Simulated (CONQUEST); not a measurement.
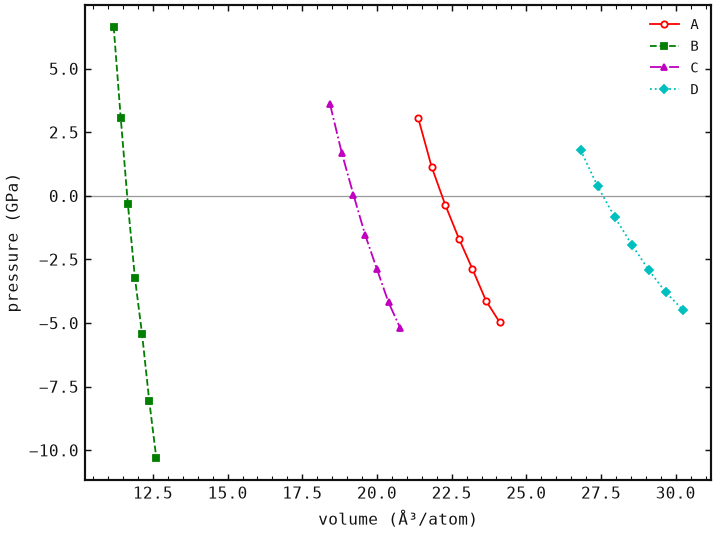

The plot gives the computed pressure against volume, with one curve for each compound, for GaAs, InAs, ZnO and ZnS (all in space group P6_3mc (No. 186)). The labels are replaced by letters.

Computed with CONQUEST 1.3: DFT in numerical atomic orbitals with pseudopotentials, no spin polarisation; energies at scaled volumes of the given cell, shape and fractions fixed, counted from the fit's minimum, third-order Birch-Murnaghan fit. Level: LDA.

occupations Fermi–Dirac; smearing width 0.05 eV; potentials PseudoDojo NC LDA.

Which letter stands for which compound?

Answer. A: GaAs; B: ZnO; C: ZnS; D: InAs.

Caveats: the atomic fractions, and in a volume scan the shape, are frozen while scaling, which makes layered, chain and framework solids too stiff.

Cost: 4 timed runs behind this (LDA equation of state) needed 4.8 to 17 min of wall time each, on one thread of various AMD EPYC and Intel Xeon processors. The hosts were shared, so the times are rough.
